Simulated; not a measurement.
System: SnO.

```xyz
4
Lattice="3.6141 0.0000 0.0000 0.0000 6.1122 0.0000 0.0000 0.0000 3.6384" Properties=species:S:1:pos:R:3 pbc="T T T"
Sn    0.0000    1.4175    1.8670
Sn    1.8070    4.6948    0.0478
O     0.0000    5.4475    2.6810
O     1.8070    0.6647    0.8618
```

Space group Pmn2₁; a cell that goes back to a database of computed crystals (as listed there, or changed since), not necessarily the ambient phase; not relaxed (largest force 1.6 eV/Å); computed pressure about −9 GPa in this cell.

Theory: DFT LDA, scalar-relativistic, plane waves, PAW.

> What will maps of the valence pseudo-density and electron localisation function show?

Sn–O (2.20 Å): the density is about 0.51 e/Å³ at the midpoint; the ELF peaks at about 0.80 in the valence shell of O, 0.6 Å from its nucleus, and is about 0.25 at the midpoint: no localised pair shows between them.

> Does the calculation give a band gap?

It is gapped, with a Kohn–Sham gap of 1.2 eV on the k-point mesh (the band edges may lie off the mesh, which would make the gap smaller).

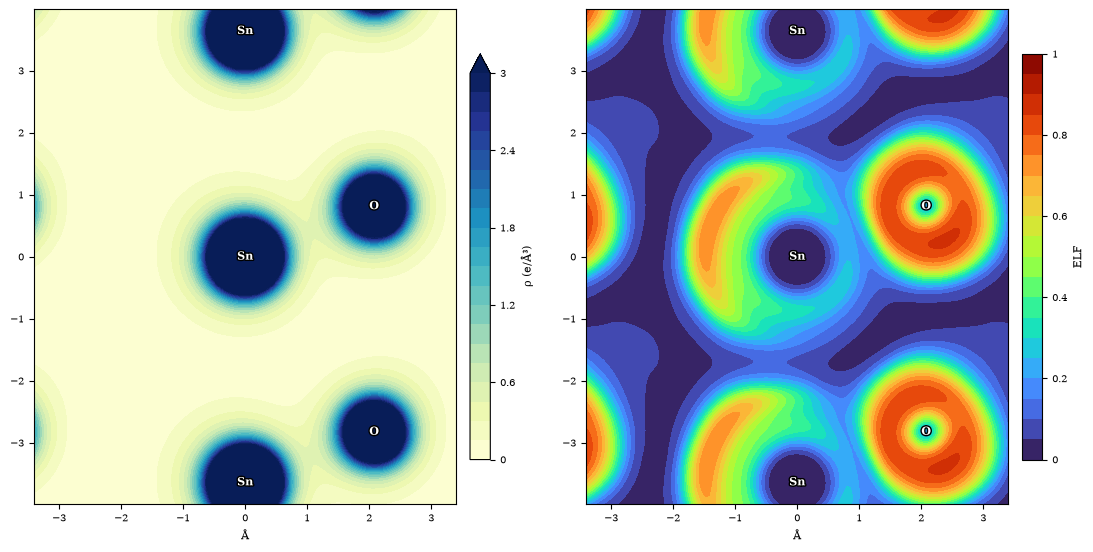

Computed valence pseudo-density and electron localisation function on the (100) plane of the conventional cell, in this order. 

The LDA single point behind this (4 atoms in its input) took 36 s of wall time on one thread of Arm Neoverse V1, with a peak memory of 0.42 GiB. Launch command: `dft run input.yaml --threads 1 --pin off --max-ram 2560MiB --backend cpu --events-out ev --progress --plain --runs-dir out`. The host was shared, so the time is rough. The program was a development build.
